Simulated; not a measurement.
**What a change does: single-point calculation on AlCu**

System: AlCu (2 atoms in the cell).
Method of the first run: DFT r2SCAN, scalar-relativistic, plane waves, PAW, no spin polarisation.

The structure derives from a Materials Project entry. Text and figures count atoms from 1; the logs count them from 0 in places.

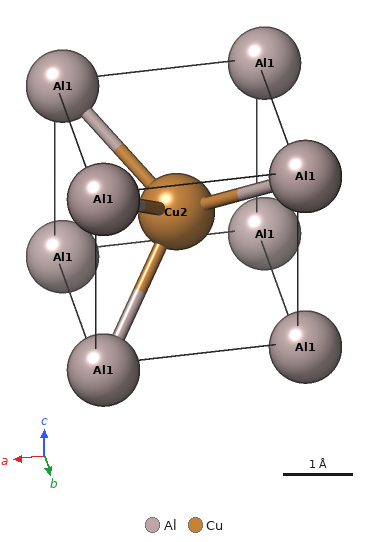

Figure 1. The structure (ball-and-stick view of the cell of the calculation, seen at an oblique angle; atoms are numbered from 1 in the order of the input).

The input, the first run:
```yaml
crystal:
  lattice:
    - [2.997509, 0.0, 0.0]
    - [0.0, 2.997509, 0.0]
    - [0.0, 0.0, 2.997509]
  atoms:
    - { symbol: Al, position: [-0.0471796269, -0.0471796269, -0.0667220682] }
    - { symbol: Cu, position: [0.5, 0.5, 0.5] }
basis:
  ecutwfc: 500
kpoints:
  mp_grid: { grid: [16, 16, 16] }
hamiltonian:
  xc: r2scan
scf:
  occupations: { method: gaussian, width: 0.15 }
output:
  forces: true
  stress: true
  eigenvalues: true
```

Command:
```bash
dft run input.yaml --threads 1 --pin off --max-ram 2560MiB --backend cpu --events-out ev --progress --plain --runs-dir out
```

Hardware: 1 thread of Arm Neoverse V1, 24 GiB of memory available, shared host.

Output, shortened to warnings, some set-up lines, iterations and results (the first run):
```
Basis set: ecut = 500 eV, 691 PW (Γ), exchange–correlation on 96×96×96 points (64 copies of the dense FFT grid, shifted against one another)
Symmetry: 2 space group operations
k-points: 1098 of 4096 (time reversal used)
Initial density: superposition of atomic densities (neutral atoms: chi_scale 0, normalization atom), corrected by the library's trained network
[...]
SCF iter   1: F=—  HF=-7171.810240 eV  |F-HF|=—  |Δ(HF+E_count)|=         —  Δρ=2.68e-2  dr2=1.35e-1  dr2_τ=6.88e-3  ethr=1.77e-3  ⟨swp⟩=4.0  Hψ=73329  notcnv=0
SCF iter   2: F=—  HF=-7171.815305 eV  |F-HF|=—  |Δ(HF+E_count)|=   5.06e-3  Δρ=1.62e-2  dr2=3.30e-2  dr2_τ=7.67e-4  ethr=6.12e-4  ⟨swp⟩=2.0  Hψ=36111  notcnv=0  defer=42
SCF iter   3: F=—  HF=-7171.799132 eV  |F-HF|=—  |Δ(HF+E_count)|=   1.62e-2  Δρ=2.52e-3  dr2=2.30e-3  dr2_τ=1.28e-5  ethr=1.50e-4  ⟨swp⟩=2.2  Hψ=28371  notcnv=0  defer=42
SCF iter   4: F=—  HF=-7171.798260 eV  |F-HF|=—  |Δ(HF+E_count)|=   8.72e-4  Δρ=1.07e-3  dr2=2.08e-4  dr2_τ=1.35e-6  ethr=1.04e-5  ⟨swp⟩=2.1  Hψ=25559  notcnv=0  defer=42
SCF iter   5: F=—  HF=-7171.798292 eV  |F-HF|=—  |Δ(HF+E_count)|=   3.21e-5  Δρ=1.94e-4  dr2=1.07e-5  dr2_τ=2.38e-7  ethr=9.47e-7  ⟨swp⟩=2.2  Hψ=24043  notcnv=0  defer=42
SCF iter   6: F=—  HF=-7171.798286 eV  |F-HF|=—  |Δ(HF+E_count)|=   6.38e-6  Δρ=1.05e-4  dr2=3.41e-6  dr2_τ=3.27e-8  ethr=4.86e-8  ⟨swp⟩=2.1  Hψ=22872  notcnv=0  defer=42
SCF iter   7: F=—  HF=-7171.798285 eV  |F-HF|=—  |Δ(HF+E_count)|=   5.01e-7  Δρ=3.33e-5  dr2=2.14e-7  dr2_τ=5.52e-10  ethr=1.55e-8  ⟨swp⟩=2.0  Hψ=21533  notcnv=0  defer=42
SCF iter   8: F=-7171.798285 eV  HF=-7171.798285 eV  |F-HF|=7.88e-9  |Δ(HF+E_count)|=   1.31e-9  Δρ=8.14e-6  dr2=1.11e-8  dr2_τ=5.71e-11  ethr=4.55e-10  ⟨swp⟩=4.2  Hψ=53403  …
SCF 1 converged in 8 iterations: F = -7171.798285 eV  dr2 = 1.11e-8
SCF converged after 8 iterations
Free energy (F): -7171.798285 eV
Harris-Foulkes:  -7171.798285 eV  (|F-HF|=7.88e-9)
Internal energy: -7171.792112 eV  (E = F + TS)
E sigma→0 (E₀):  -7171.795198 eV
Entropy (-TS):   -0.006173 eV (-3.087 meV/atom)
Fermi energy:    13.022210 eV
--- Per-component energies (eV) ---
  E_band       = -460.227800
  E_kinetic    = 323.895034
  E_local      = -5233.022807  (includes V_loc(G=0)·N_el)
  E_nonlocal   = 401.684965
  E_hartree    = 2342.269467
  E_xc         = -121.438847
  E_vxc        = -157.797039  (∫ρ·V_xc dr)
  E_paw        = -2148.863675  (= ΣΔE_a)
  E_vpaw       = -490.207146  (= ΣTr[D̂ρ^β])
  E_aug_tail   = 0.000150  (compensation charges beyond the density's cutoff)
  E_vtau       = 10.690308  (kinetic-family band-sum trace: ∫τ·v_τ [+ j·A + Jᵃ·Aᵃ] dr)
  E_ewald      = -2735.955183
  E_core_change = -0.361216  (= ΣΔE_core)
  E_smearing   = -0.006173  (= −TS)
  E_closure    = 0.000000  (closes the sum)
  Σ components = -7171.798285   (vs F -7171.798285, Δ=0.00e0)
--- Forces (eV/Å), atoms counted from 1 ---
  atom   1  Al     0.69175293     0.69175293     0.91599710
  atom   2  Cu    -0.69177030    -0.69177030    -0.91601861
  max |Σ_I F_I| component: 2.15e-5 eV/Å
--- Stress (GPa, compression-positive) ---
       -0.848852       2.480164       3.297485
        2.480164      -0.848852       3.297485
        3.297485       3.297485      -1.610910
  P = ⅓ Tr σ = -1.1029 GPa (-11.029 kbar)
```

The input of the second run differs as follows (lines with − go, lines with + come):
```diff
-    - { symbol: Al, position: [-0.0471796269, -0.0471796269, -0.0667220682] }
+    - { symbol: Al, position: [-0.0235898134, -0.0235898134, 0.0] }
```

What does this change do to the results?

With the same functional and potentials, the second run lies 77.1 meV per atom lower. The pressure goes from −1.10 to −4.44 GPa. The largest force goes from 1.340 to 0.406 eV/Å. The number of SCF iterations is the same. The irreducible k-points go from 1098 to 657. On the same kind of shared host the second run took about 0.59 times as long.

Output, shortened to warnings, some set-up lines, iterations and results (the second run):
```
Basis set: ecut = 500 eV, 691 PW (Γ), exchange–correlation on 96×96×96 points (64 copies of the dense FFT grid, shifted against one another)
Symmetry: 4 space group operations
k-points: 657 of 4096 (time reversal used)
Initial density: superposition of atomic densities (neutral atoms: chi_scale 0, normalization atom), corrected by the library's trained network
[...]
SCF iter   1: F=—  HF=-7171.964716 eV  |F-HF|=—  |Δ(HF+E_count)|=         —  Δρ=2.67e-2  dr2=1.34e-1  dr2_τ=6.02e-3  ethr=1.77e-3  ⟨swp⟩=4.1  Hψ=43952  notcnv=0
SCF iter   2: F=—  HF=-7171.969658 eV  |F-HF|=—  |Δ(HF+E_count)|=   4.94e-3  Δρ=1.65e-2  dr2=3.47e-2  dr2_τ=7.58e-4  ethr=6.09e-4  ⟨swp⟩=2.0  Hψ=21624  notcnv=0  defer=29
SCF iter   3: F=—  HF=-7171.953271 eV  |F-HF|=—  |Δ(HF+E_count)|=   1.64e-2  Δρ=2.47e-3  dr2=2.26e-3  dr2_τ=1.26e-5  ethr=1.58e-4  ⟨swp⟩=2.2  Hψ=17031  notcnv=0  defer=29
SCF iter   4: F=—  HF=-7171.952381 eV  |F-HF|=—  |Δ(HF+E_count)|=   8.90e-4  Δρ=1.09e-3  dr2=2.18e-4  dr2_τ=1.30e-6  ethr=1.03e-5  ⟨swp⟩=2.1  Hψ=15441  notcnv=0  defer=29
SCF iter   5: F=—  HF=-7171.952410 eV  |F-HF|=—  |Δ(HF+E_count)|=   2.89e-5  Δρ=1.65e-4  dr2=8.27e-6  dr2_τ=1.78e-7  ethr=9.90e-7  ⟨swp⟩=2.1  Hψ=13961  notcnv=0  defer=29
SCF iter   6: F=—  HF=-7171.952400 eV  |F-HF|=—  |Δ(HF+E_count)|=   9.29e-6  Δρ=9.71e-5  dr2=2.80e-6  dr2_τ=2.50e-8  ethr=3.76e-8  ⟨swp⟩=2.1  Hψ=14510  notcnv=0  defer=29
SCF iter   7: F=—  HF=-7171.952400 eV  |F-HF|=—  |Δ(HF+E_count)|=   3.27e-7  Δρ=2.94e-5  dr2=1.87e-7  dr2_τ=8.11e-10  ethr=1.27e-8  ⟨swp⟩=1.4  Hψ=11037  notcnv=0  defer=29
SCF iter   8: F=-7171.952400 eV  HF=-7171.952400 eV  |F-HF|=5.32e-9  |Δ(HF+E_count)|=   1.79e-8  Δρ=6.38e-6  dr2=7.25e-9  dr2_τ=4.69e-11  ethr=4.55e-10  ⟨swp⟩=4.2  Hψ=31956  …
SCF 1 converged in 8 iterations: F = -7171.952400 eV  dr2 = 7.25e-9
SCF converged after 8 iterations
Free energy (F): -7171.952400 eV
Harris-Foulkes:  -7171.952400 eV  (|F-HF|=5.32e-9)
Internal energy: -7171.946099 eV  (E = F + TS)
E sigma→0 (E₀):  -7171.949250 eV
Entropy (-TS):   -0.006301 eV (-3.150 meV/atom)
Fermi energy:    13.059271 eV
--- Per-component energies (eV) ---
  E_band       = -458.742461
  E_kinetic    = 323.391881
  E_local      = -5225.221209  (includes V_loc(G=0)·N_el)
  E_nonlocal   = 401.513859
  E_hartree    = 2339.320779
  E_xc         = -121.270750
  E_vxc        = -157.516717  (∫ρ·V_xc dr)
  E_paw        = -2148.819916  (= ΣΔE_a)
  E_vpaw       = -490.185180  (= ΣTr[D̂ρ^β])
  E_aug_tail   = 0.000150  (compensation charges beyond the density's cutoff)
  E_vtau       = 10.641426  (kinetic-family band-sum trace: ∫τ·v_τ [+ j·A + Jᵃ·Aᵃ] dr)
  E_ewald      = -2740.499678
  E_core_change = -0.361216  (= ΣΔE_core)
  E_smearing   = -0.006301  (= −TS)
  E_closure    = 0.000000  (closes the sum)
  Σ components = -7171.952400   (vs F -7171.952400, Δ=0.00e0)
--- Forces (eV/Å), atoms counted from 1 ---
  atom   1  Al     0.28711187     0.28711187     0.00000000
  atom   2  Cu    -0.28712309    -0.28712309     0.00000000
  max |Σ_I F_I| component: 1.12e-5 eV/Å
--- Stress (GPa, compression-positive) ---
       -4.499169       0.558934       0.000000
        0.558934      -4.499169       0.000000
        0.000000       0.000000      -4.328070
  P = ⅓ Tr σ = -4.4421 GPa (-44.421 kbar)
```

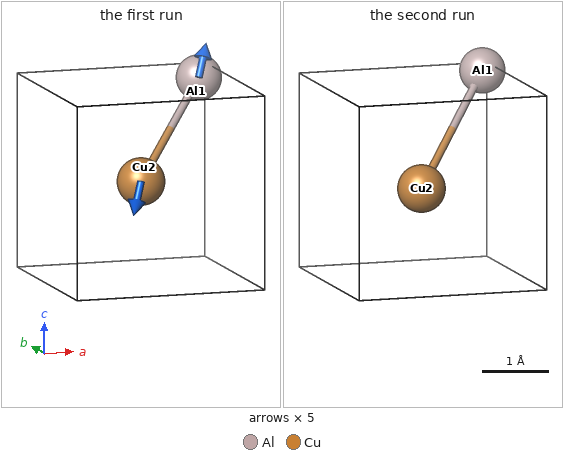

Figure 2. The two input geometries at one scale (ball-and-stick view of the cell of the calculation, seen slightly off an axis). The blue arrows on the first give the shifts of the atoms relative to the cell, magnified 5 times. The largest moves, 0.11 Å, are those of Al1 and Cu2. By element the largest moves are Al 0.11 Å, Cu 0.11 Å. The cell doesn't change. Among the contacts that change: Al1–Cu2 2.318 → 2.515 Å.

The two runs side by side:

| quantity | the first run | the second run |
| --- | --- | --- |
| outcome | converged | converged |
| free energy per atom (eV) | −3585.8991 | −3585.9762 |
| energy per atom, smearing taken to zero (eV) | −3585.8976 | −3585.9746 |
| gap on the mesh (eV) | 0.00 | 0.00 |
| pressure (GPa) | −1.10 | −4.44 |
| largest force (eV/Å) | 1.340 | 0.406 |
| SCF iterations | 8 | 8 |
| irreducible k-points | 1098 | 657 |
| plane waves at Γ | 691 | 691 |
| wall time (shared host) | 100 s | 59 s |
